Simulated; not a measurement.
A series of calculations on Au

## 1. Relaxation

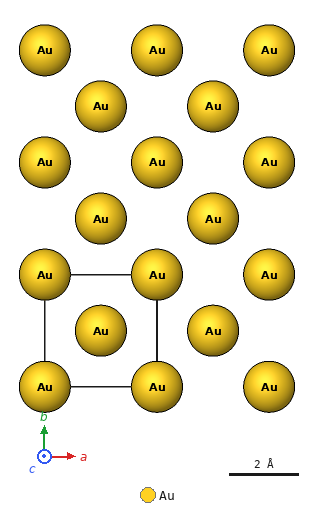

Starting structure of crystalline Au (set up in I4/mmm). A spheres-only model of the cell of the calculation, repeated 2 × 3 × 1 with one cell outlined, seen along the c axis.

Case: uniaxial strain along c of +4.0 %; a, b and atoms relaxed.

Computed with DFT PBE, scalar-relativistic, plane waves, PAW.

Input file:
```yaml
crystal:
  lattice:
    - [3.2682959479, 0.0, 0.0]
    - [0.0, 3.2682959479, 0.0]
    - [0.0, 0.0, 3.4333613998]
  atoms:
    - { symbol: Au, position: [0.0, 0.0, 0.0] }
    - { symbol: Au, position: [0.5, 0.5, 0.5] }
basis:
  ecutwfc: 420
kpoints:
  mp_grid: { grid: [12, 12, 12] }
hamiltonian:
  xc: pbe
scf:
  occupations: { method: gaussian, width: 0.1 }
output:
  forces: true
  stress: true
  eigenvalues: true
relax:
  adjacent_minimum: "off"
  f_tol: 0.008
  max_steps: 40
  cell: { stress_tol: 0.015, fix: [c, angles] }
```

Q: Predict the outcome.

A: No atom moves by more than 0.005 Å relative to the cell. The drawn cell changes as follows: a = b 3.268 → 3.239 Å (−0.9 %), c unchanged at 3.433 Å; the volume changes by −1.8 %. Some distances before and after: Au1–Au2 2.879 → 2.862 Å. The space group stays I4/mmm (No. 139). After 2 accepted moves (4 points after the start) the energy has fallen by 2.5 meV per atom. All forces vanish by symmetry, so only the cell relaxes. The pressure goes from −2.26 to 0.12 GPa. The line search rejected the trial step at point 1 of the run, counted from 0. The SCF was repeated once at an unchanged geometry on a basis and grid sized afresh for the cell, which shifted the energy by 0.1 meV per atom at most. The run took of the order of 60 core-seconds on a shared host.

The end point in the same view:

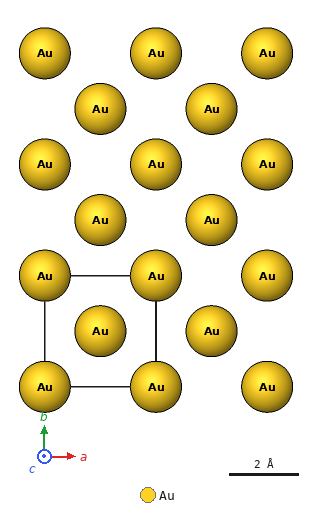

## 2. Relaxation

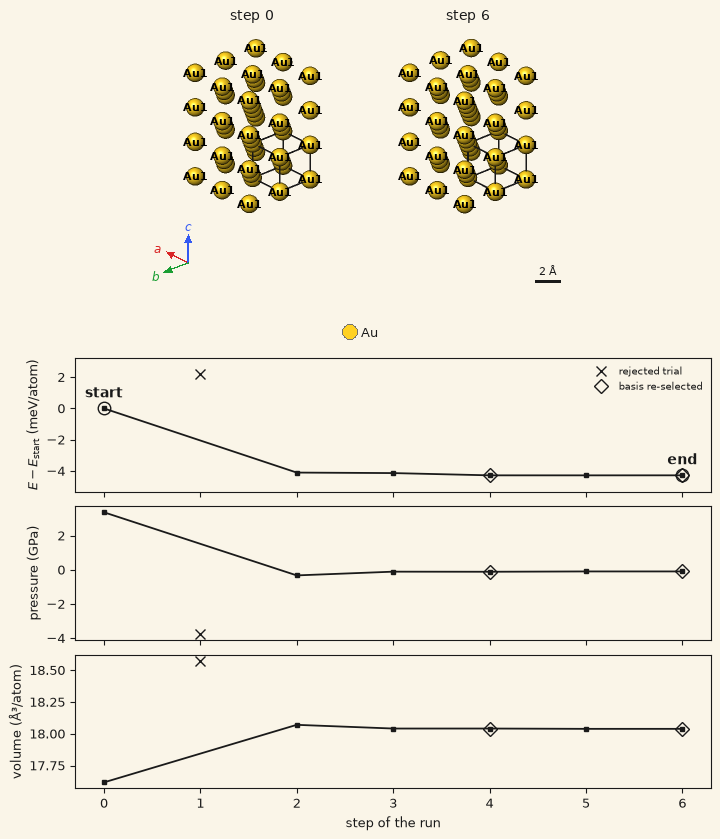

First and last geometry of a relaxation of crystalline Au (set up in I4/mmm), with the history of the run. A spheres-only model of the cell of the calculation, repeated 2 × 2 × 3 with one cell outlined, seen from a free direction.

Case: uniaxial strain along c of -4.0 %; a, b and atoms relaxed.

Theory: DFT PBE, scalar-relativistic, plane waves, PAW. Set-up: plane-wave cutoff 420 eV; k-point mesh 12 × 12 × 12; occupations gaussian; smearing width 0.1 eV; no spin polarisation; cell relaxed at fixed c, angles; force threshold 0.008 eV/Å; at most 40 steps.

Did the run converge, and what did it change?

It converged. No atom moves by more than 0.005 Å relative to the cell. Cell: a = b 3.334 → 3.374 Å (+1.2 %), c unchanged at 3.169 Å. Volume +2.4 %. Near-neighbour distances that change, for instance: Au–Au 2.841 → 2.864 Å. The space group stays I4/mmm (No. 139). After 3 accepted moves (6 points after the start) the energy has fallen by 4.3 meV per atom. All forces vanish by symmetry, so only the cell relaxes. Pressure: 3.37 GPa at the start and −0.09 GPa at the end. The line search rejected the trial step at point 1 of the run, counted from 0. The SCF was repeated twice at an unchanged geometry on a basis and grid sized afresh for the cell, which shifted the energy by 0.1 meV per atom at most.

| step | E − E(0), meV/atom | pressure, GPa | volume, Å³/atom | note |
| --- | --- | --- | --- | --- |
| 0 | 0.00 | 3.37 | 17.617 |  |
| 1 | 2.20 | -3.75 | 18.574 | rejected |
| 2 | -4.10 | -0.33 | 18.070 |  |
| 3 | -4.13 | -0.11 | 18.041 |  |
| 4 | -4.28 | -0.11 | 18.041 | same geometry, new basis |
| 5 | -4.28 | -0.09 | 18.038 |  |
| 6 | -4.28 | -0.09 | 18.038 | same geometry, new basis |

## 3. Series

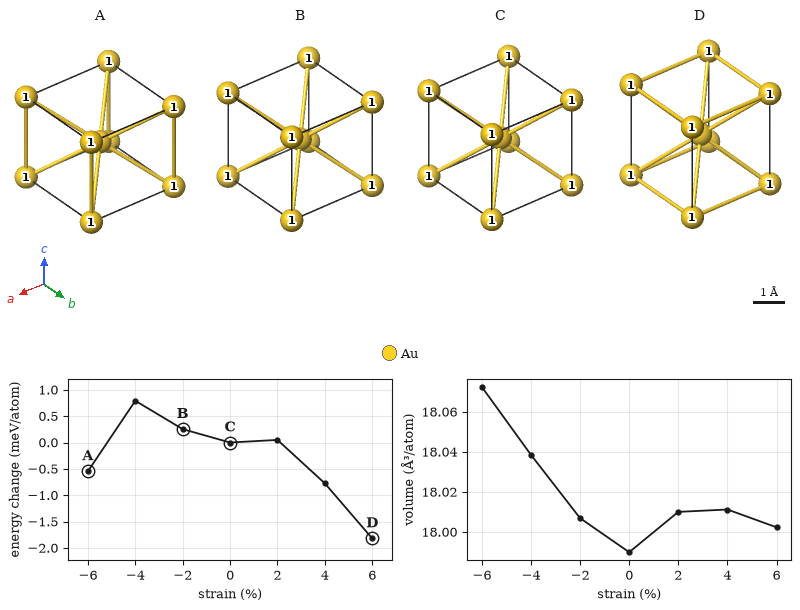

Members of a series of calculations on solid Au (set up in Im-3m), marked on the first curve. Style: ball-and-stick. Shown: the cell of the calculation, from a free direction.

Level of theory: DFT PBE, scalar-relativistic, plane waves, PAW. Settings: plane-wave cutoff 420 eV; k-point mesh 12 × 12 × 12; occupations gaussian; smearing width 0.1 eV; no spin polarisation.

Describe the series.

Uniaxial strain along c; a, b and atoms relaxed. A (strain −6.0 %): energy change −0.5 meV/atom, volume 18.07 Å³ per atom. B (strain −2.0 %): energy change 0.3 meV/atom, volume 18.01 Å³ per atom. C (strain 0.0 %): energy change 0.0 meV/atom, volume 17.99 Å³ per atom. D (strain 6.0 %): energy change −1.8 meV/atom, volume 18.00 Å³ per atom. The rest compares A with D. Cell: a = b 3.413 → 3.208 Å (−6.0 %), c 3.103 → 3.499 Å (+12.8 %). Volume −0.4 %. Some distances before and after: Au–Au 3.103 → 3.499 Å, Au–Au 3.413 → 3.208 Å, Au–Au 2.869 → 2.865 Å.
